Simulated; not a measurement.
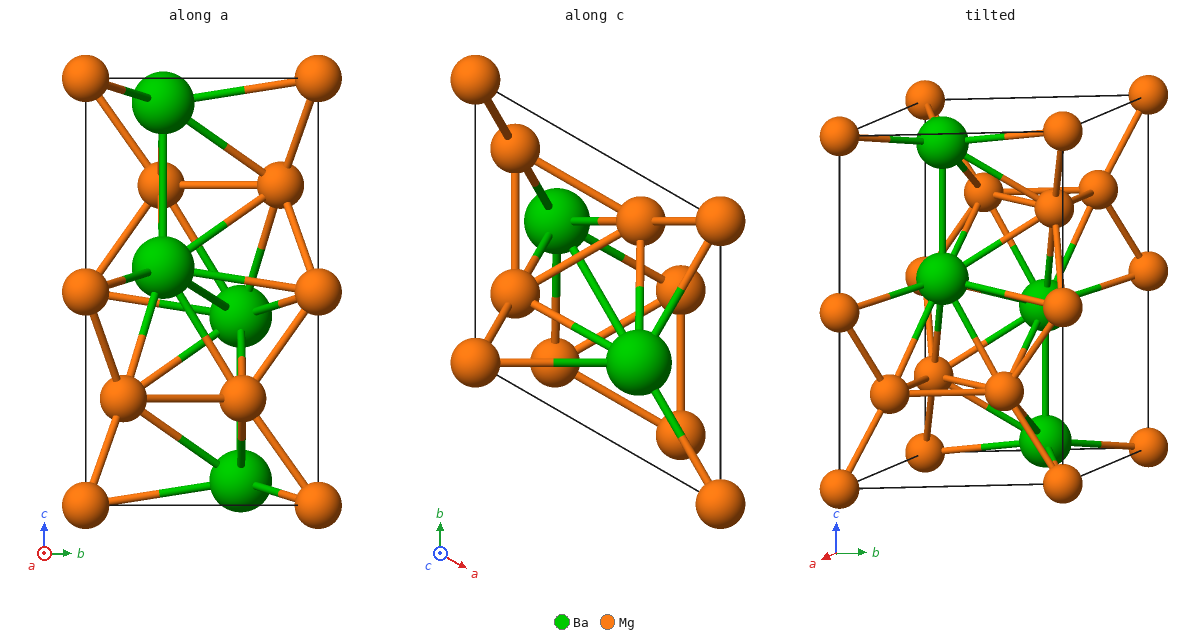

Shown here is a ball-and-stick view of the crystal, taken along the a axis, along the c axis and slightly off an axis. The lines enclose the conventional unit cell; boundary atoms appear with their images.

Q: What is the formula unit?

A: BaMg₂. The cell holds 4 Ba, 8 Mg, counting shared atoms by their share.

Q: Give the crystal system and centring.

A: Primitive hexagonal.

Q: Determine the space group.

A: P6_3/mmc (No. 194), with Ba on 4f, Mg on 2a and Mg on 6h.

The initial geometry was a measured structure from the Crystallography Open Database. Earlier steps of the study may have refined or changed the cell and positions. An electronic-structure calculation with the program was run on it.

The PBE single point behind this (12 atoms in its input) took 9.2 s (wall time) on one thread of Arm Neoverse V2, with a peak memory of 0.59 GiB. The host was shared, so the time is rough. The program was a development build.
